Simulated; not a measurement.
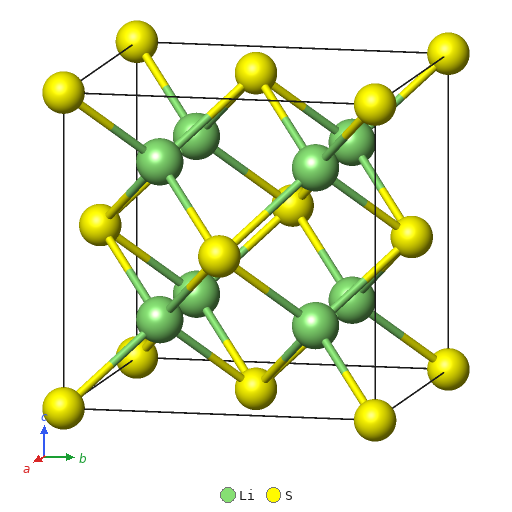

System: Li₂S, space group Fm-3m (No. 225). The picture shows the conventional cell.

Starting cell:
```xyz
3
Lattice="0.0000 2.4718 2.4718 2.4718 0.0000 2.4718 2.4718 2.4718 0.0000" Properties=species:S:1:pos:R:3 pbc="T T T"
Li    1.2359    1.2359    1.2359
Li    3.7077    3.7077    3.7077
S     0.0000    0.0000    0.0000
```

Calculation: optical phonons of an insulator on the approach to the zone centre along x, y and z with the field of polar modes, imaginary frequencies are negative; plane waves with PAW datasets. Level: PBE, no spin polarisation.

```csv
setting,value
wave cutoff,420 eV
k mesh,8×8×8
occupations,fixed
pressure,40 GPa
```

What does the calculation give for the polar optical modes, transverse and longitudinal, approaching the zone centre along x?

The transverse (TO, twofold) lines lie at 613.6 and the longitudinal (LO) ones at 681.7 cm⁻¹, the same along x, y and z by the cubic symmetry.

| at | frequency (cm⁻¹) | degeneracy | dipole strength ((D/Å)²/amu) |
| --- | --- | --- | --- |
| x | 613.6 | 2 | 11 |
| x | 624.9 | 3 | 0 |
| x | 681.7 | 1 | 5.51 |

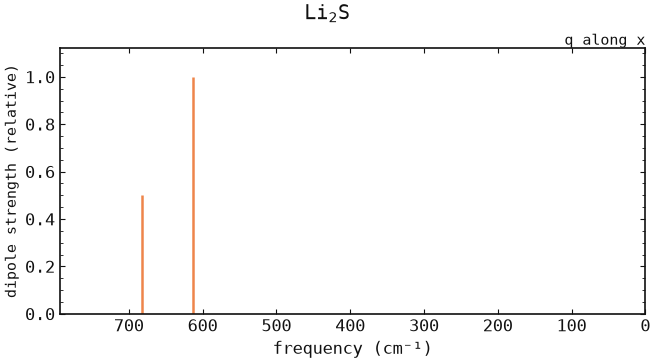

The spectrum is scaled to its strongest line.

Cost: the PBE phonon run behind this took 39 s (wall time) on one thread (processor not recorded). The command was `dft run input.yaml --threads 1 --pin off --max-ram 1228MiB --backend cpu --events-out ev --progress --plain --runs-dir out`. The program was a development build.
